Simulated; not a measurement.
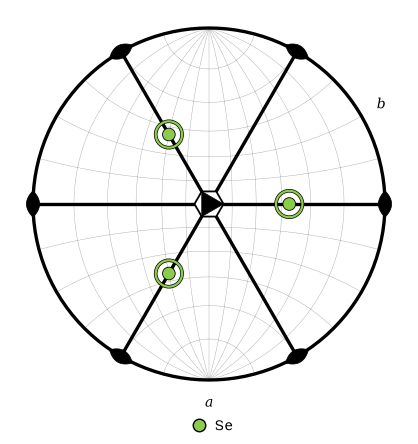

Directions from one molybdenum atom at (1/3, 2/3, 1/4) to its bonded neighbours, in stereographic projection down c (filled: above the plane of the page or in it, open: below). Crystal: MoSe2, the geometry relaxed with DFT, r2SCAN+rVV10, plane waves, PAW. Geometry calculated from the standardised cell; symmetry tolerance 0.002 Å.

Neighbours are counted up to 3.24 Å for Se. The symmetry elements of the site are drawn in: heavy lines are mirror planes (a heavy rim: a mirror in the plane of the page); lens, triangle, square and hexagon are 2-, 3-, 4- and 6-fold axes, a lens in an open square is −4, a triangle in an open hexagon −6; thin dashed diameters join the ends of axes that lie in the page; a small open circle marks inversion.

```
CELL_PARAMETERS angstrom
3.30534 0.00000 0.00000
-1.65267 2.86251 0.00000
0.00000 0.00000 13.09337
ATOMIC_POSITIONS crystal
Mo 0.33333 0.66667 0.25000
Mo 0.66667 0.33333 0.75000
Se 0.33333 0.66667 0.62342
Se 0.66667 0.33333 0.12342
Se 0.33333 0.66667 0.87658
Se 0.66667 0.33333 0.37658
```

Question: How many neighbours are there, and at what angles?

Answer: 6: 6 Se at 2.53 Å. Angles between bonds: 82° (9×), 136° (6×).

Question: What is the site's symmetry in the crystal?

Answer: Point group -6m2 (D3h), order 12: one −6 axis, three twofold axes, four mirror planes. In No. 194, P6_3/mmc this is Wyckoff position 2c.

The r2SCAN+rVV10 relaxation behind this (6 atoms in its input) took 85 s of wall time on 2 threads of AMD EPYC 7R13 (Zen 3), with a peak memory of 1.1 GiB. The command was `dft run input.yaml --threads 2 --pin off --max-ram 29491MiB --backend cpu --events-out ev --progress --plain --runs-dir out`. The host was shared, so the time is rough. The program was a development build.
